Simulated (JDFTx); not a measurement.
**Geometry relaxation, with input and output: TiAl3 (part 2 of 2)**

TiAl3 (4 atoms in the cell); Kohn-Sham DFT of a periodic cell, PBE with D2, PseudoDojo-SR-PBE-0.5-standard, no spin polarisation (JDFTx 1.7.0 (patched build)); cutoff 1142.88 eV, 6×6×6 k-mesh, fermi-dirac of 0.05 eV. The structure derives from a Materials Project entry.

Geometry of the input (Å; fractional positions):
```
-1.9111  1.9111  4.2807
1.9111  -1.9111  4.2807
1.9111  1.9111  -4.2807
Ti 0.0000  0.0000  0.0000
Al 0.2500  0.7500  0.5000
Al 0.7500  0.2500  0.5000
Al 0.5000  0.5000  0.0000
```

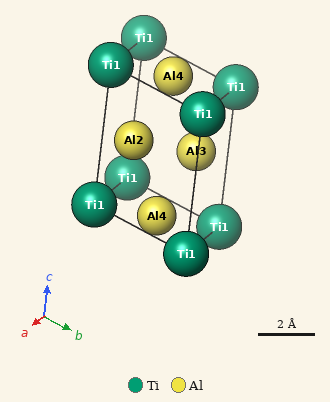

Fig. 1: The geometry at step 2 of the log (spheres-only view of the reduced cell, seen slightly off an axis; atoms are numbered from 1 in the order of the input).

**Output, continued**
```
-------- Electronic minimization -----------
Will mix electronic density at each iteration.
	FillingsUpdate:  mu: +0.356802358  nElectrons: 21.000000
	FillingsUpdate:  mu: +0.355732056  nElectrons: 21.000000
SCF: Cycle:  0   F: -64.686303732660107   dF: -4.905e-04   |Residual|: 2.893e-03   |deigs|: 8.909e-05
	FillingsUpdate:  mu: +0.356301354  nElectrons: 21.000000
SCF: Cycle:  1   F: -64.686320383826185   dF: -1.665e-05   |Residual|: 1.993e-03   |deigs|: 7.812e-04
	FillingsUpdate:  mu: +0.356051705  nElectrons: 21.000000
SCF: Cycle:  2   F: -64.686329828087608   dF: -9.444e-06   |Residual|: 6.616e-04   |deigs|: 3.518e-04
	FillingsUpdate:  mu: +0.356032003  nElectrons: 21.000000
SCF: Cycle:  3   F: -64.686330116629463   dF: -2.885e-07   |Residual|: 1.745e-04   |deigs|: 4.142e-05
	FillingsUpdate:  mu: +0.356047493  nElectrons: 21.000000
SCF: Cycle:  4   F: -64.686330268577365   dF: -1.519e-07   |Residual|: 7.413e-05   |deigs|: 2.370e-05
	FillingsUpdate:  mu: +0.356055536  nElectrons: 21.000000
SCF: Cycle:  5   F: -64.686330311203093   dF: -4.263e-08   |Residual|: 2.208e-05   |deigs|: 1.384e-05
	FillingsUpdate:  mu: +0.356054313  nElectrons: 21.000000
SCF: Cycle:  6   F: -64.686330336177093   dF: -2.497e-08   |Residual|: 1.962e-05   |deigs|: 5.367e-06
	FillingsUpdate:  mu: +0.356053079  nElectrons: 21.000000
SCF: Cycle:  7   F: -64.686330346152957   dF: -9.976e-09   |Residual|: 1.198e-05   |deigs|: 7.125e-06
	FillingsUpdate:  mu: +0.356052066  nElectrons: 21.000000
SCF: Cycle:  8   F: -64.686330351718865   dF: -5.566e-09   |Residual|: 4.115e-06   |deigs|: 6.810e-06
	FillingsUpdate:  mu: +0.356052556  nElectrons: 21.000000
SCF: Cycle:  9   F: -64.686330353713643   dF: -1.995e-09   |Residual|: 4.413e-06   |deigs|: 2.820e-06
	FillingsUpdate:  mu: +0.356052344  nElectrons: 21.000000
SCF: Cycle: 10   F: -64.686330354819987   dF: -1.106e-09   |Residual|: 1.939e-06   |deigs|: 5.894e-06
	FillingsUpdate:  mu: +0.356052275  nElectrons: 21.000000
SCF: Cycle: 11   F: -64.686330355202827   dF: -3.828e-10   |Residual|: 2.109e-06   |deigs|: 3.333e-06
	FillingsUpdate:  mu: +0.356052299  nElectrons: 21.000000
SCF: Cycle: 12   F: -64.686330355416928   dF: -2.141e-10   |Residual|: 2.864e-06   |deigs|: 2.106e-06
SCF: Converged (|Delta E|<1.000000e-09 for 2 iters).

Setting wave functions to eigenvectors of Hamiltonian
# Lattice vectors:
R =
[     -3.60033      3.60033      3.60033  ]
[      3.60033     -3.60033      3.60033  ]
[      8.15643      8.15643     -8.15643  ]
unit cell volume = 422.907

# Strain tensor in Cartesian coordinates:
[  -0.00308421            0            0  ]
[            0  -0.00308421            0  ]
[            0            0   0.00829952  ]

# Stress tensor in Cartesian coordinates [Eh/a0^3]:
[  2.99319e-07            0            0  ]
[            0  2.99319e-07            0  ]
[            0            0 -6.82391e-07  ]

# Ionic positions in lattice coordinates:
ion Ti  -0.000000000000000   0.000000000000000  -0.000000000000000 1
ion Al   0.250000000000000   0.750000000000000   0.500000000000000 1
ion Al   0.750000000000000   0.250000000000000   0.500000000000000 1
ion Al   0.500000000000000   0.500000000000000  -0.000000000000000 1

# Forces in Cartesian coordinates:
force Ti   0.000000000000000   0.000000000000000   0.000000000000000 1
force Al   0.000000000000000   0.000000000000000  -0.000000000000000 1
force Al   0.000000000000000   0.000000000000000   0.000000000000000 1
force Al   0.000000000000000  -0.000000000000000  -0.000000000000000 1

# Energy components:
   Eewald =      -42.7747865548382507
       EH =       19.0873140149732450
     Eloc =      -58.5647171963903546
      Enl =        1.6800032273247372
     EvdW =       -0.0420336840138716
      Exc =      -12.0628277792191962
 Exc_core =        1.7226303859483960
       KE =       26.2685024818806596
-------------------------------------
     Etot =      -64.6859151043346401
       TS =        0.0004152510822911
-------------------------------------
        F =      -64.6863303554169278

LatticeMinimize: Iter:   2  F: -64.686330355416928  |grad|_K:  4.527e-05  alpha:  1.000e+00  linmin: -9.975e-01

#--- Lowdin population analysis ---
# oxidation-state Ti +0.508
# oxidation-state Al -0.134 -0.134 -0.097

-------- Electronic minimization -----------
Will mix electronic density at each iteration.
	FillingsUpdate:  mu: +0.356052299  nElectrons: 21.000000
	FillingsUpdate:  mu: +0.356042868  nElectrons: 21.000000
SCF: Cycle:  0   F: -64.686330357601989   dF: -1.072e-07   |Residual|: 3.843e-05   |deigs|: 1.403e-06
	FillingsUpdate:  mu: +0.356049829  nElectrons: 21.000000
SCF: Cycle:  1   F: -64.686330374616844   dF: -1.701e-08   |Residual|: 2.338e-05   |deigs|: 9.544e-06
	FillingsUpdate:  mu: +0.356047053  nElectrons: 21.000000
SCF: Cycle:  2   F: -64.686330376594029   dF: -1.977e-09   |Residual|: 1.052e-05   |deigs|: 4.185e-06
	FillingsUpdate:  mu: +0.356047220  nElectrons: 21.000000
SCF: Cycle:  3   F: -64.686330376934251   dF: -3.402e-10   |Residual|: 1.104e-06   |deigs|: 1.646e-06
	FillingsUpdate:  mu: +0.356047189  nElectrons: 21.000000
SCF: Cycle:  4   F: -64.686330377061140   dF: -1.269e-10   |Residual|: 9.318e-07   |deigs|: 6.201e-06
SCF: Converged (|Delta E|<1.000000e-09 for 2 iters).

Setting wave functions to eigenvectors of Hamiltonian
# Lattice vectors:
R =
[     -3.60016      3.60016      3.60016  ]
[      3.60016     -3.60016      3.60016  ]
[       8.1573       8.1573      -8.1573  ]
unit cell volume = 422.912

# Strain tensor in Cartesian coordinates:
[  -0.00313132            0            0  ]
[            0  -0.00313132            0  ]
[            0            0   0.00840756  ]

# Stress tensor in Cartesian coordinates [Eh/a0^3]:
[ -1.05376e-08            0            0  ]
[            0 -1.05376e-08            0  ]
[            0            0 -1.78237e-08  ]

# Ionic positions in lattice coordinates:
ion Ti  -0.000000000000000   0.000000000000000  -0.000000000000000 1
ion Al   0.250000000000000   0.750000000000000   0.500000000000000 1
ion Al   0.750000000000000   0.250000000000000   0.500000000000000 1
ion Al   0.500000000000000   0.500000000000000  -0.000000000000000 1

# Forces in Cartesian coordinates:
force Ti   0.000000000000000   0.000000000000000   0.000000000000000 1
force Al   0.000000000000000   0.000000000000000   0.000000000000000 1
force Al   0.000000000000000  -0.000000000000000   0.000000000000000 1
force Al   0.000000000000000   0.000000000000000   0.000000000000000 1

# Energy components:
   Eewald =      -42.7742871278338583
       EH =       19.0876899364905555
     Eloc =      -58.5655831498648780
      Enl =        1.6800037237347831
     EvdW =       -0.0420365354065954
      Exc =      -12.0628167971400888
 Exc_core =        1.7226303867791222
       KE =       26.2684842007857782
-------------------------------------
     Etot =      -64.6859153624551766
       TS =        0.0004150146059634
-------------------------------------
        F =      -64.6863303770611395

LatticeMinimize: Iter:   3  F: -64.686330377061140  |grad|_K:  1.310e-06  alpha:  1.000e+00  linmin: -3.115e-01

#--- Lowdin population analysis ---
# oxidation-state Ti +0.508
# oxidation-state Al -0.134 -0.134 -0.097

-------- Electronic minimization -----------
Will mix electronic density at each iteration.
	FillingsUpdate:  mu: +0.356047189  nElectrons: 21.000000
	FillingsUpdate:  mu: +0.356044091  nElectrons: 21.000000
SCF: Cycle:  0   F: -64.686330376853419   dF: -8.171e-12   |Residual|: 2.568e-06   |deigs|: 3.808e-06
	FillingsUpdate:  mu: +0.356044719  nElectrons: 21.000000
SCF: Cycle:  1   F: -64.686330377133260   dF: -2.798e-10   |Residual|: 1.421e-06   |deigs|: 4.188e-06
SCF: Converged (|Delta E|<1.000000e-09 for 2 iters).

Setting wave functions to eigenvectors of Hamiltonian
LatticeMinimize: 	Wolfe criterion not satisfied: alpha: 1  (E-E0)/|gdotd0|: -2.0044  gdotd/gdotd0: 2.01465 (taking cubic step)

-------- Electronic minimization -----------
Will mix electronic density at each iteration.
	FillingsUpdate:  mu: +0.356044719  nElectrons: 21.000000
	FillingsUpdate:  mu: +0.356042151  nElectrons: 21.000000
SCF: Cycle:  0   F: -64.686330376961820   dF: +7.698e-11   |Residual|: 5.030e-06   |deigs|: 1.660e-06
	FillingsUpdate:  mu: +0.356043391  nElectrons: 21.000000
SCF: Cycle:  1   F: -64.686330377113109   dF: -1.513e-10   |Residual|: 2.388e-06   |deigs|: 4.746e-06
	FillingsUpdate:  mu: +0.356043020  nElectrons: 21.000000
SCF: Cycle:  2   F: -64.686330377134936   dF: -2.183e-11   |Residual|: 4.948e-07   |deigs|: 2.907e-06
SCF: Converged (|Delta E|<1.000000e-09 for 2 iters).

Setting wave functions to eigenvectors of Hamiltonian
# Lattice vectors:
R =
[     -3.60017      3.60017      3.60017  ]
[      3.60017     -3.60017      3.60017  ]
[      8.15734      8.15734     -8.15734  ]
unit cell volume = 422.916

# Strain tensor in Cartesian coordinates:
[  -0.00312869            0            0  ]
[            0  -0.00312869            0  ]
[            0            0    0.0084119  ]

# Stress tensor in Cartesian coordinates [Eh/a0^3]:
[  3.38924e-08            0            0  ]
[            0  3.38924e-08            0  ]
[            0            0  2.81119e-08  ]

# Ionic positions in lattice coordinates:
ion Ti  -0.000000000000000   0.000000000000000  -0.000000000000000 1
ion Al   0.250000000000000   0.750000000000000   0.500000000000000 1
ion Al   0.750000000000000   0.250000000000000   0.500000000000000 1
ion Al   0.500000000000000   0.500000000000000  -0.000000000000000 1

# Forces in Cartesian coordinates:
force Ti  -0.000000000000000  -0.000000000000000  -0.000000000000000 1
force Al   0.000000000000000   0.000000000000000   0.000000000000000 1
force Al  -0.000000000000000   0.000000000000000  -0.000000000000000 1
force Al   0.000000000000000  -0.000000000000000  -0.000000000000000 1

# Energy components:
   Eewald =      -42.7741470701206197
       EH =       19.0877459469945379
     Eloc =      -58.5657619026964298
      Enl =        1.6799983468374224
     EvdW =       -0.0420363341498637
      Exc =      -12.0628056015849872
 Exc_core =        1.7226303862603887
       KE =       26.2684608692455228
-------------------------------------
     Etot =      -64.6859153592140217
       TS =        0.0004150179209114
-------------------------------------
        F =      -64.6863303771349365

LatticeMinimize: Iter:   4  F: -64.686330377134936  |grad|_K:  3.133e-06  alpha:  1.556e+00  linmin:  9.468e-01
LatticeMinimize: Converged (|Delta F|<1.000000e-06 for 2 iters).

#--- Lowdin population analysis ---
# oxidation-state Ti +0.508
# oxidation-state Al -0.134 -0.134 -0.097

Dumping 'run.eigStats' ...
	eMin: -1.719267 at state 0 ( [ +0.000000 +0.000000 +0.000000 ] spin 0 )
	HOMO: +0.351511 at state 8 ( [ +0.000000 +0.333333 +0.166667 ] spin 0 )
	mu  : +0.356043
	LUMO: +0.356059 at state 7 ( [ +0.000000 +0.333333 +0.000000 ] spin 0 )
	eMax: +0.585761 at state 29 ( [ +0.500000 +0.500000 +0.500000 ] spin 0 )
	HOMO-LUMO gap: +0.004548
	Optical gap  : +0.020601 at state 19 ( [ +0.166667 +0.500000 -0.333333 ] spin 0 )
Done!
```

**Trajectory as extended XYZ (Å, eV, eV/Å), 5 frames, from step=0 to step=4**
```
4
Lattice="-1.9111 1.9111 4.2807 1.9111 -1.9111 4.2807 1.9111 1.9111 -4.2807" Properties=species:S:1:pos:R:3:forces:R:3 step=0 energy=-1760.20154
Ti    0.0000    0.0000    0.0000    0.0000   0.0000   0.0000
Al    1.9111    0.0000    2.1403    0.0000   0.0000   0.0000
Al    0.0000    1.9111    2.1403    0.0000   0.0000   0.0000
Al    0.0000    0.0000    4.2807    0.0000   0.0000   0.0000
4
Lattice="-1.9103 1.9103 4.2857 1.9103 -1.9103 4.2857 1.9103 1.9103 -4.2857" Properties=species:S:1:pos:R:3:forces:R:3 step=1 energy=-1760.20236
Ti    0.0000    0.0000    0.0000    0.0000   0.0000   0.0000
Al    1.9103    0.0000    2.1428    0.0000   0.0000   0.0000
Al    0.0000    1.9103    2.1428    0.0000   0.0000   0.0000
Al    0.0000    0.0000    4.2857    0.0000   0.0000   0.0000
4
Lattice="-1.9052 1.9052 4.3162 1.9052 -1.9052 4.3162 1.9052 1.9052 -4.3162" Properties=species:S:1:pos:R:3:forces:R:3 step=2 energy=-1760.20472
Ti    0.0000    0.0000    0.0000    0.0000   0.0000   0.0000
Al    1.9052    0.0000    2.1581    0.0000   0.0000   0.0000
Al    0.0000    1.9052    2.1581    0.0000   0.0000   0.0000
Al    0.0000    0.0000    4.3162    0.0000   0.0000   0.0000
4
Lattice="-1.9051 1.9051 4.3167 1.9051 -1.9051 4.3167 1.9051 1.9051 -4.3167" Properties=species:S:1:pos:R:3:forces:R:3 step=3 energy=-1760.20472
Ti    0.0000    0.0000    0.0000    0.0000   0.0000   0.0000
Al    1.9051    0.0000    2.1583    0.0000   0.0000   0.0000
Al    0.0000    1.9051    2.1583    0.0000   0.0000   0.0000
Al    0.0000    0.0000    4.3167    0.0000   0.0000   0.0000
4
Lattice="-1.9051 1.9051 4.3167 1.9051 -1.9051 4.3167 1.9051 1.9051 -4.3167" Properties=species:S:1:pos:R:3:forces:R:3 step=4 energy=-1760.20472
Ti    0.0000    0.0000    0.0000    0.0000   0.0000   0.0000
Al    1.9051    0.0000    2.1583    0.0000   0.0000   0.0000
Al    0.0000    1.9051    2.1583    0.0000   0.0000   0.0000
Al    0.0000    0.0000    4.3167    0.0000   0.0000   0.0000
```

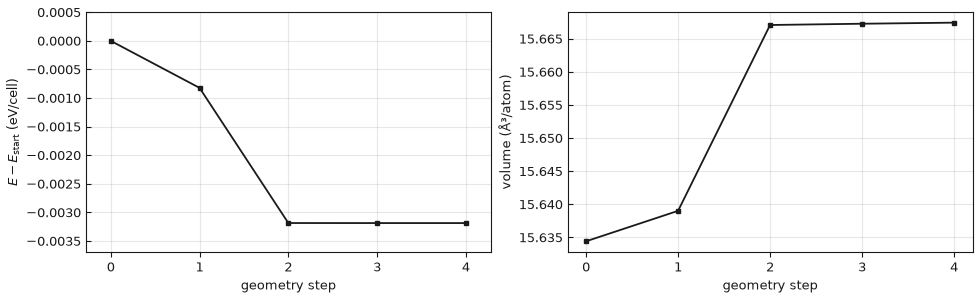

Fig. 2: Progress of the relaxation, step by step (steps are counted from 0).

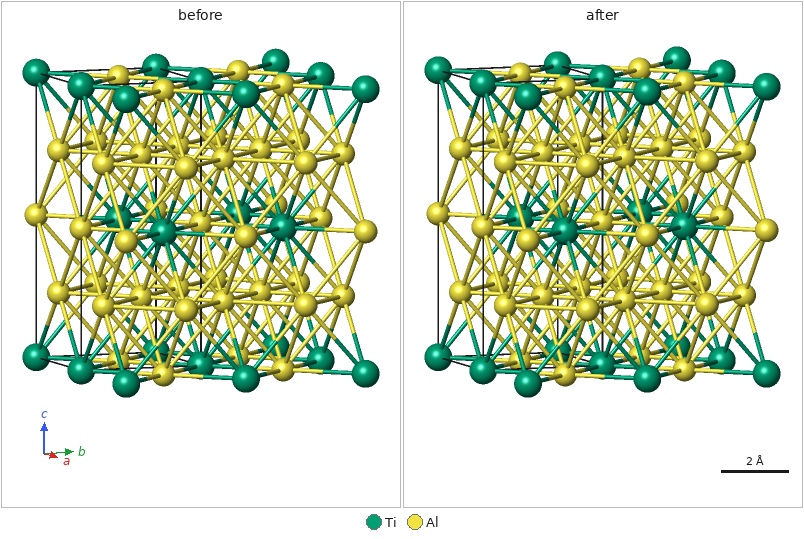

Fig. 3: Before (left) and after (right) the relaxation, at one scale (ball-and-stick view of the cell 2 times as large as that of the calculation, set on its symmetry axes, repeated 2 × 2 × 1, seen slightly off an axis). Over 4 geometry steps the energy falls by 3.2 meV per cell of the calculation. All forces vanish by symmetry, so only the cell relaxes. The atoms keep their places relative to the cell (all moves are under 0.005 Å). The drawn cell changes as follows: a = b 3.822 → 3.810 Å (−0.3 %), c 8.561 → 8.633 Å (+0.8 %); the volume changes by +0.2 %. Distances before and after: Al2–Al4 2.869 → 2.879 Å, Ti1–Al2 2.869 → 2.879 Å, Ti1–Al4 2.703 → 2.694 Å, Al2–Al3 2.703 → 2.694 Å. The space group stays I4/mmm (No. 139). (Atoms are counted from 1 in the order of the input.)

**Results in brief**

- outcome: converged
- space group (tolerance 0.01 Å): I4/mmm (139)
- electrons treated: 21
- free energy: −1760.2047 eV
- Fermi energy: 9.688 eV
- gap on the k-point mesh: none (metallic)
- pressure: 0.00 GPa
- final volume: 62.67 Å³
- largest force (length of the vector) at the end: under 0.001 eV/Å
- final cell: a = 5.088 Å, b = 5.088 Å, c = 5.088 Å, α = 136.03°, β = 136.03°, γ = 63.94°

**Notes**

Points of doubt noted for this run: coarse mesh.

Hardware used: one thread of AMD EPYC 7R43 (Zen 3). The host was shared with other jobs.
